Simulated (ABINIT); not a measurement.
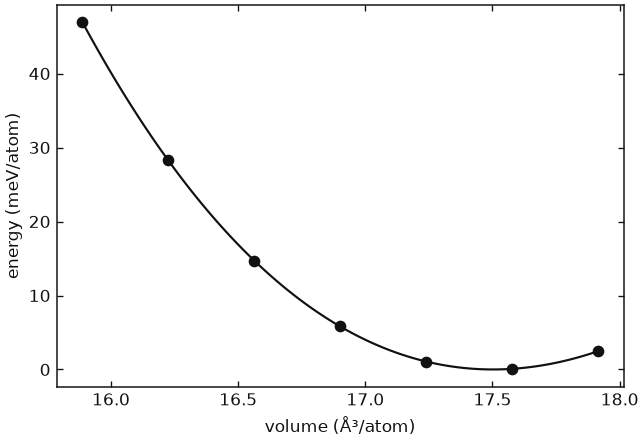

The figure shows the energy against volume.

How it was computed, with ABINIT 10.8.3: plane-wave DFT, no spin polarisation; energies at scaled volumes of the given cell, shape and fractions fixed, counted from the fit's minimum, third-order Birch-Murnaghan fit. Level: PBE.

Question: For which of these solids was it computed?
A. SrO, Fm-3m (No. 225)
B. WO₃, Pm-3m (No. 221)
C. TiB₂, P6/mmm (No. 191)
D. Ti₃AlN, Pm-3m (No. 221)

Answer: A, SrO: energy from 0.08 meV/atom to 46.97 meV/atom, V0 17.5 Å³/atom, B0 84.7 GPa. The others give: Ti₃AlN, energy from 0.61 meV/atom to 37.65 meV/atom, V0 14.09 Å³/atom, B0 161 GPa; TiB₂, energy from 0.09 meV/atom to 30.46 meV/atom, V0 8.582 Å³/atom, B0 255 GPa; WO₃, energy from 0.03 meV/atom to 76.35 meV/atom, V0 14.09 Å³/atom, B0 232 GPa.

For SrO, limits of the calculation: pressures at fixed basis lie under the slope of the energies.

For Ti₃AlN, limits of the calculation: pressures at fixed basis lie under the slope of the energies.

For TiB₂, limits of the calculation: pressures at fixed basis lie under the slope of the energies; shape and atomic fractions are frozen while scaling, which makes layered, chain and framework solids too stiff.

For WO₃, limits of the calculation: pressures at fixed basis lie under the slope of the energies.

Run times: 4 timed runs behind this (PBE equation of state; inputs of 2 to 5 atoms) took 99 s to 6.5 min of wall time each, on one thread of Arm Neoverse V1 or Arm Neoverse V2. Launch command: `abinit run.abi > log 2>&1`. The hosts were shared, so the times are rough.
